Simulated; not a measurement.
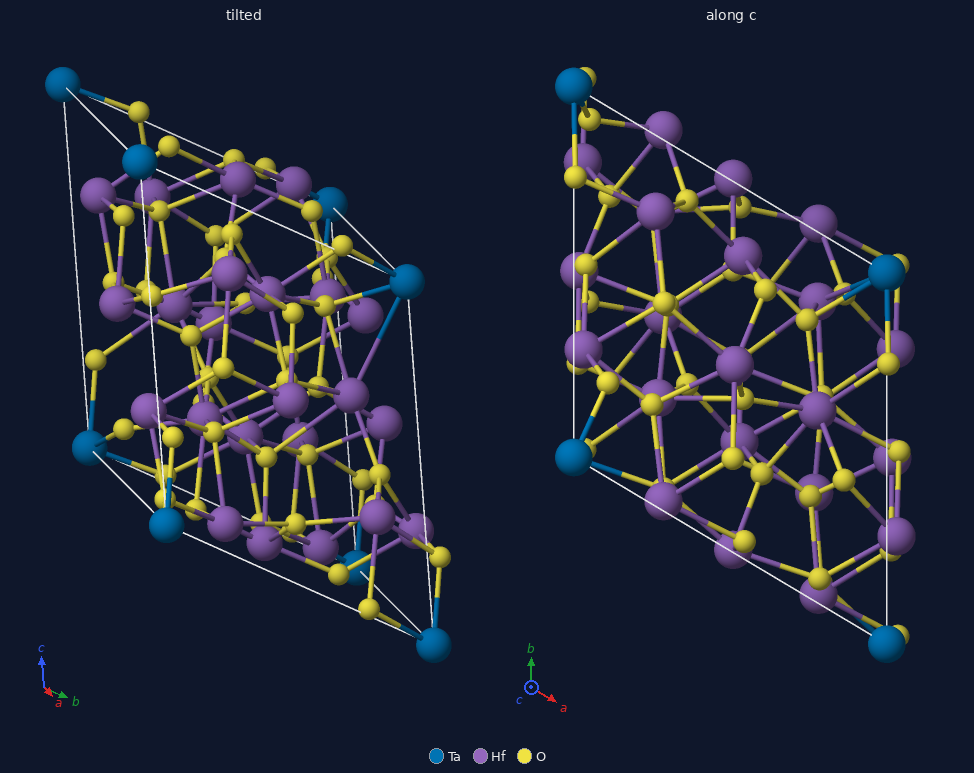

The crystal in a ball-and-stick representation, seen slightly off an axis and along the c axis. The parallelepiped is the simulation cell. Cell: a = 8.930 Å, b = 8.930 Å, c = 8.930 Å, α = 107.28°, β = 110.33°, γ = 110.82°.

Write a short crystallographic description.

The solid is Hf15TaO32. Space group: P1, with no symmetry beyond the lattice. The cell comprises 1 formula unit: 15 Hf, 1 Ta, 32 O.

Starting structure: a structure listed in the Materials Project, repeated into a supercell with a point defect put in. The atoms were relaxed in a fixed cell with the program, DFT PBE, scalar-relativistic, plane waves, PAW.

Timing: the PBE relaxation behind this (48 atoms in its input) took 5.8 min on 4 threads of Intel Xeon 6975P-C (Granite Rapids), with a peak memory of 3.8 GiB. The host was shared with other jobs. The program was a development build.
